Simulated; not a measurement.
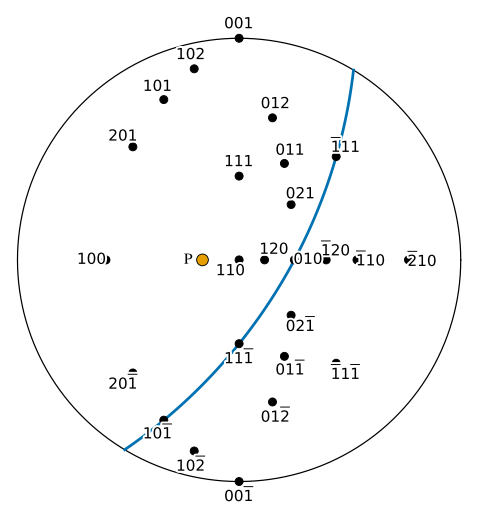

For PbS, the input geometry of an electronic-structure calculation (not necessarily at equilibrium): stereographic projection of plane normals (upper hemisphere) centred on (1 1 0). Symmetry computed with spglib at a tolerance of 0.002 Å; standard conventional cell.

a = 11.298 Å, b = 6.009 Å, c = 6.012 Å, α = 90.00°, β = 90.00°, γ = 90.00°.

Index the pole marked P.

Answer. P is (2 1 0), 18.8° from the centre.

Which zone does the coloured great circle trace?

Answer. The zone [1 0 1]: its poles satisfy h + l = 0.

What is the angle between the normals of (1 1 1) and (1 1 0), and what are their d_hkl = 1/|g|?

Answer. 41.4°; d = 3.978 Å and 5.305 Å.

The PBEsol single point behind this (4 atoms in its input) took 31 s (wall time) on one thread (processor not recorded). The program was a development build.
